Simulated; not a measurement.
Consider TiPd$_{2}$.

Space group Immm; the calculation finds a residual pressure of about −9 GPa at this fixed cell. The cell comes from a database of computed structures, not from a measurement.

Input file:

```
crystal:
  lattice:
    - [3.09246326, 0.0, 0.0]
    - [0.0, -3.41491152, 0.0]
    - [-1.54623163, 1.70745576, -4.32556082]
  atoms:
    - { symbol: Ti, position: [0.0, 0.0, 0.0] }
    - { symbol: Pd, position: [0.34234387, 0.34234387, 0.68468774] }
    - { symbol: Pd, position: [0.65765613, 0.65765613, 0.31531226] }
basis:
  ecutwfc: 500
  fft_grid_basis: typed
kpoints:
  mp_grid: { grid: [12, 12, 12] }
hamiltonian:
  xc: lda
  pseudopotentials: { kind: paw }
scf:
  occupations: { method: gaussian, width: 0.05 }
output:
  forces: true
  stress: true
  eigenvalues: true
  bader: true
  write_density: true
  volumetric_format: npy
  elf: true
```

Command:

```sh
dft run input.yaml --threads 1 --pin off --max-ram 2560MiB --backend cpu --events-out ev --progress --plain --runs-dir out
```

The picture shows the conventional cell (a = 3.09 Å, b = 3.41 Å, c = 8.65 Å, α = 90.00°, β = 90.00°, γ = 90.00°).

Method: DFT LDA, scalar-relativistic, plane waves, PAW.

Predict the deformation density (crystal less neutral atoms): where will charge gather?

Pd–Ti (2.68 Å): Δρ is +0.07 e/Å³ at the midpoint.
Pd–Pd (2.73 Å): Δρ is +0.05 e/Å³ at the midpoint.
Ti–Ti (3.09 Å): Δρ is +0.006 e/Å³ at the midpoint.
Over the whole cell, outside the masked cores, the largest gain, 0.07 e/Å³, lies 1.3 Å from a palladium nucleus and 1.4 Å from a titanium one, and the largest loss lies at the edge of the masked core of Pd.
In all about 0.39 e an atom is rearranged against the free atoms.
Bader charges: Ti +1.39 and Pd −0.69 e. Among metals such charges hang on how the charge between the atoms is shared out.

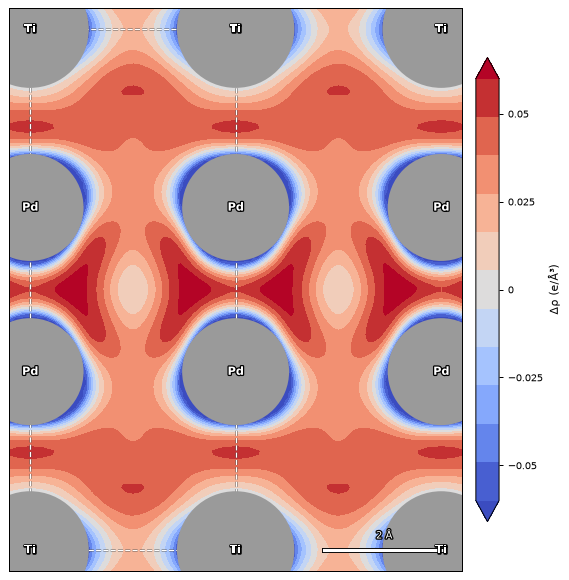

Computed deformation density: a map on the (100) plane of the conventional cell, with grey discs over the atomic cores.

Cores are masked to 1.0 Å (Ti) and 0.9 Å (Pd).

Core electrons are frozen (PAW), so the fields are smoothed inside the atomic spheres.

The run behind this (3 atoms in its input) took 70 s on one thread of Arm Neoverse N1, with a peak memory of 0.56 GiB. The host was shared with other jobs. The program was a development build.
